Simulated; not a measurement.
System: AlGaAs₂, space group R3m (No. 160).

Structure:
```yaml
crystal:
  lattice:
    - [2.00505, 1.15762, 6.53749]
    - [-2.00505, 1.15762, 6.53749]
    - [0.00000, -2.31523, 6.53749]
  atoms:
    - { symbol: Al, position: [0.99971, 0.99971, 0.99971] }
    - { symbol: Ga, position: [0.50011, 0.50011, 0.50011] }
    - { symbol: As, position: [0.12502, 0.12502, 0.12502] }
    - { symbol: As, position: [0.62517, 0.62517, 0.62517] }
```

How it was computed, with an electronic-structure code: Born effective charges by linear response at the zone centre, in units of the proton charge, Cartesian axes of the given cell; DFT, PBEsol, plane waves, PAW. Level: PBEsol, no spin polarisation.

- periodic directions: 3
- potentials: PAW
- wave cutoff: 420 eV
- k mesh: 6×6×6

Predict the mean Born effective charge of each atom. The cases: Al; Ga; As 1; As 2.

The largest in size is that of Ga, 2.18 e, and the charges add up to 0.00 e. The diagonal components of each atom differ by at most 0.14 e. The Born charge xx, in e, is 2.052 for Al, 2.205 for Ga, −2.148 for As 1 and −2.108 for As 2. The Born charge zz, in e, is 2.193 for Al, 2.129 for Ga, −2.071 for As 1 and −2.250 for As 2.

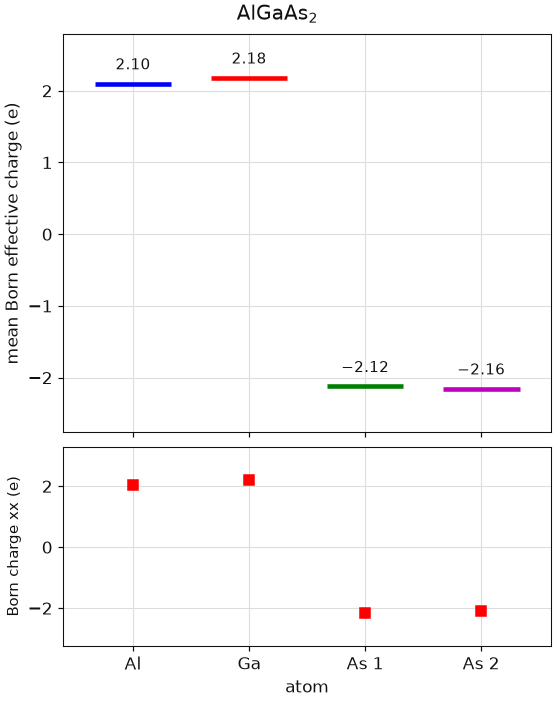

Keep in mind: field response not settled on the k mesh.

The PBEsol phonon run behind this took 3.2 min of wall time on 2 threads of Arm Neoverse V2, with a peak memory of 1.2 GiB. Command: `dft run input.yaml --threads 2 --pin off --max-ram 2211MiB --backend cpu --events-out ev --progress --plain --runs-dir out`. The host was shared, and the program was a development build.
